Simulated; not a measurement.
# Fermi surface of ZrCuSiAs in space group P4/nmm

The calculation's input:

```yaml
crystal:
  lattice:
    - [3.67959, 0.0, 0.0]
    - [0.0, 3.67959, 0.0]
    - [0.0, 0.0, 9.670232]
  atoms:
    - { symbol: Zr, position: [0.0, 0.5, 0.777869] }
    - { symbol: Zr, position: [0.5, 0.0, 0.222131] }
    - { symbol: Si, position: [0.5, 0.5, 0.0] }
    - { symbol: Si, position: [0.0, 0.0, 0.0] }
    - { symbol: Cu, position: [0.0, 0.0, 0.5] }
    - { symbol: Cu, position: [0.5, 0.5, 0.5] }
    - { symbol: As, position: [0.0, 0.5, 0.321319] }
    - { symbol: As, position: [0.5, 0.0, 0.678681] }
basis:
  ecutwfc: 420
kpoints:
  mp_grid: { grid: [12, 12, 4] }
hamiltonian:
  xc: pbe
  pseudopotentials: { kind: paw }
scf:
  occupations: { method: gaussian, width: 0.05 }
output:
  forces: true
  eigenvalues: true
  eigenstates:
    nscf_kmesh: { grid: [30, 30, 12] }
    top_band: c6
    de_dk: true
    localisation: true
  stress: true
checkpoint:
  write: ck
  compress: false
  write_wavefunctions: false
  write_every: 100000
```

Launched as:

```sh
dft run input.yaml --threads 2 --pin off --max-ram 5120MiB --backend cpu --events-out ev --progress --plain --runs-dir out
```

Level of theory: DFT PBE, scalar-relativistic, plane waves, PAW; levels and slopes on a dense k mesh at the converged density. No spin polarisation. Mesh 30×30×12, interpolated with the band slopes. Cell and positions as given, without relaxation. The cell comes from a database of computed structures, not from a measurement.

### 1. The sheets

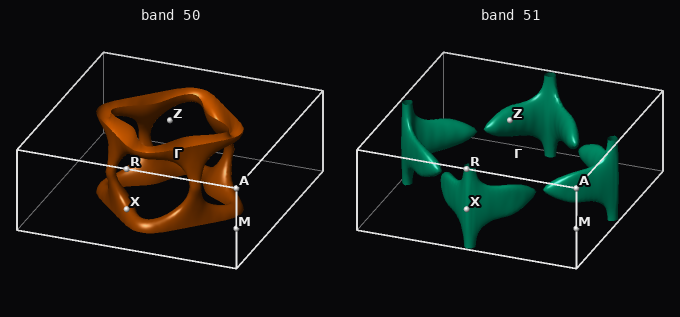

The figure shows the computed Fermi surface of this crystal. Each panel holds one band. The brighter face of a sheet looks towards empty states.

**Describe the Fermi surface sheet by sheet.**

Two bands cross the Fermi level.

Band 50: one open hole tube parallel to Γ–Z.
Band 51: four open electron tubes parallel to Γ–Z.

**How large are the density of states and the plasma frequency?**

The density of states at the Fermi level is 1.3 states/eV per primitive cell. The intraband plasma frequencies along the cartesian axes x, y and z of the cell as given are 3.2, 3.2 and 1.9 eV.

### 2. Weight on the atoms

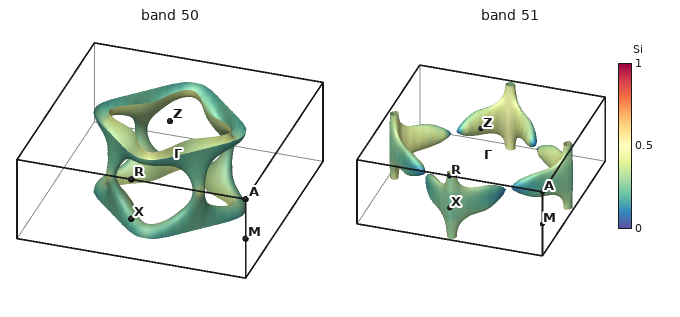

Fermi surface of this crystal, coloured by the weight of the states on Si (Voronoi cells).

**On which elements do the states at the Fermi level lie?**

Band 50: Zr (33 %), Si (29 %), Cu (19 %) and As (19 %). Band 51: Zr (40 %), Si (31 %), Cu (15 %) and As (14 %).

### 3. Cuts and bands

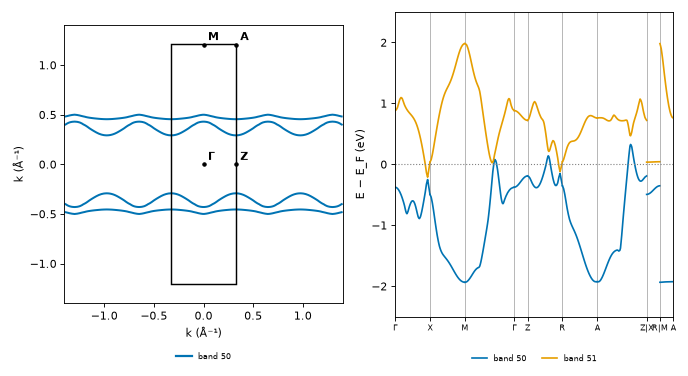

This crystal: cut through the Fermi surface in the plane through Γ, Z and M, and the bands that cross the Fermi level.

**Give each band's level at the labelled points, in eV from the Fermi level.**

```json
{"band": "band 50", "Γ": "−0.38", "Z": "−0.19", "M": "−1.94", "A": "−1.93", "R": "−0.35", "X": "−0.49"}
{"band": "band 51", "Γ": "+0.88", "Z": "+0.72", "M": "+1.98", "A": "+0.76", "R": "+0.04", "X": "+0.04"}
```

Negative values are filled states.

Spin-orbit coupling is left out; with Zr it can split, shift or remove sheets. Necks and pockets thinner than about two mesh steps aren't resolved, so separate pockets may in truth be joined.

Time for the whole run: 6.7 min on 2 threads of Arm Neoverse N1 (shared host), peak memory 2.8 GiB.
